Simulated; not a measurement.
Read the following structure.

```cif
data_structure
_symmetry_space_group_name_H-M 'F -4 3 m'
_symmetry_Int_Tables_number 216
_cell_length_a 6.0056
_cell_length_b 6.0056
_cell_length_c 6.0056
_cell_angle_alpha 90.000
_cell_angle_beta 90.000
_cell_angle_gamma 90.000
_cell_volume 216.60
loop_
_atom_site_label
_atom_site_type_symbol
_atom_site_symmetry_multiplicity
_atom_site_Wyckoff_symbol
_atom_site_fract_x
_atom_site_fract_y
_atom_site_fract_z
_atom_site_occupancy
Ga1 Ga 4 a 0.00000 0.00000 0.00000 1
Sb1 Sb 4 c 0.25000 0.75000 0.75000 1
```

Q: Describe what this structure looks like.

A: The formula is GaSb. It takes space group F-43m (No. 216) on a face-centred cubic lattice. This arrangement goes by the name zinc blende (sphalerite type). Atoms per cell: 8 (4 Ga, 4 Sb). Each Ga atom is coordinated by four Sb in a tetrahedral arrangement at 2.60 Å. The coordination shell of Sb holds four Ga in a tetrahedral arrangement at 2.60 Å. The bonds build a three-dimensional framework.

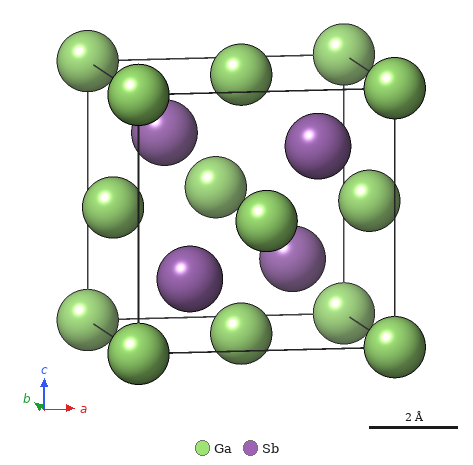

Drawn in the spheres-only manner and seen slightly off an axis. Thin lines show the conventional unit cell, with boundary atoms drawn in all their periodic places. Colours: gallium green, antimony purple.

It goes back to a structure as deposited in the Crystallography Open Database. The cell was then strained or its atoms displaced on purpose. It was run through an electronic-structure code as a DFT input.

Run time: the PBEsol single point behind this (2 atoms in its input) took 14 s on one thread (processor not recorded). The command was `dft run input.yaml --threads 1 --pin off --max-ram 1331MiB --backend cpu --events-out ev --progress --plain --runs-dir out`. The program was a development build.
